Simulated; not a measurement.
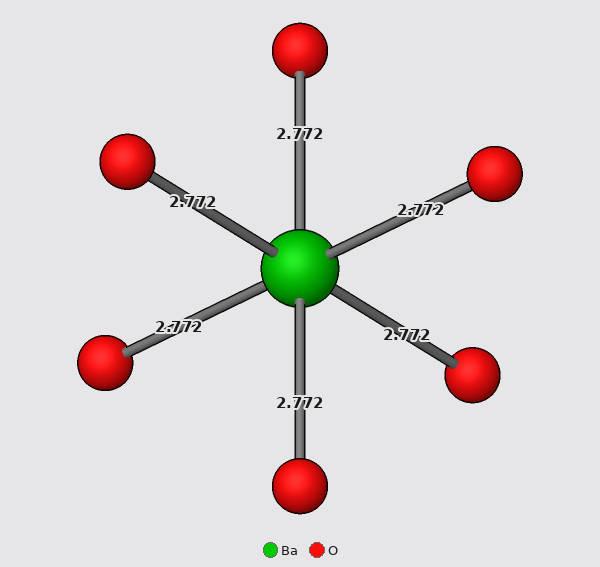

The surroundings of site Ba1 (at 0.000, 0.000, 0.000) in BaO in space group Fm-3m, with bond lengths in Å.

Origin of the cell: a calculation's input that goes back to an entry of the Crystallography Open Database (an earlier step may have relaxed or displaced it).

```
CELL_PARAMETERS angstrom
5.54389 0.00000 0.00000
0.00000 5.54389 0.00000
0.00000 0.00000 5.54389
ATOMIC_POSITIONS crystal
Ba 0.00000 0.00000 0.00000
O 0.50000 0.00000 0.00000
Ba 0.00000 0.50000 0.50000
O 0.50000 0.50000 0.50000
Ba 0.50000 0.00000 0.50000
O 0.00000 0.00000 0.50000
Ba 0.50000 0.50000 0.00000
O 0.00000 0.50000 0.00000
```

Bond valence s = exp((R0 − d)/b), R0 fitted to published crystal structures with b = 0.37 Å; R0 in Å: Ba2+–O 2.279.

**Calculate the bond-valence sum of Ba1 from the bonds drawn.**

6 × 0.264 = 1.58 v.u., against a formal valence of 2: underbonded (bonds long for this ion) by 0.42.

**And over the whole structure?**

```csv
site,"x, y, z",formal valence,bond-valence sum,difference
Ba1,"0.000, 0.000, 0.000",+2,1.59,-0.41
O1,"0.500, 0.000, 0.000",−2,1.59,-0.41
```

These sums include all anions within 5 Å. The global instability index (root mean square of the differences over all atoms) is 0.41 v.u.: above 0.2, which by the usual rule of thumb marks a strained structure, or a parameter that doesn't suit the bond. The cell was not relaxed for this table, and a volume that is off by a few per cent shifts all sums together.

Time and hardware: the run behind this (2 atoms in its input) took 17 s of wall time on one NVIDIA H100 GPU, with one thread of AMD EPYC 7R13 (Zen 3). The host was shared, and the program was a development build.
